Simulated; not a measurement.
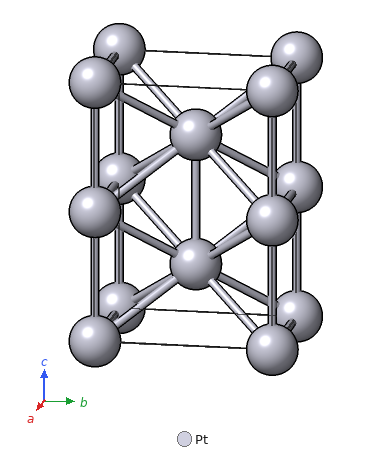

Ball-and-stick drawing of the structure, looking from a general direction. Atoms at the boundary of the unit cell (the box) are drawn once for each face, edge or corner they touch.

What is this?

The element is platinum. Strictly the space group is C2/m (No. 12, within 0.01 Å). It is a distorted form of a face-centred cubic structure, space group Fm-3m (No. 225) within 0.25 Å: face-centred cubic (Cu type). The cell holds four atoms. The neighbours of Pt are twelve Pt in a cuboctahedral arrangement. The bonds build a three-dimensional framework.

Starting structure: a structure based on an entry of the Materials Project. The cell was then strained or its atoms displaced on purpose. It was run through an electronic-structure code as a DFT input.

The PBE single point behind this (4 atoms in its input) took 2.7 s (wall time) on 8 threads of Arm Neoverse V2, with a peak memory of 0.7 GiB. The host was shared with other jobs. The program was a development build.
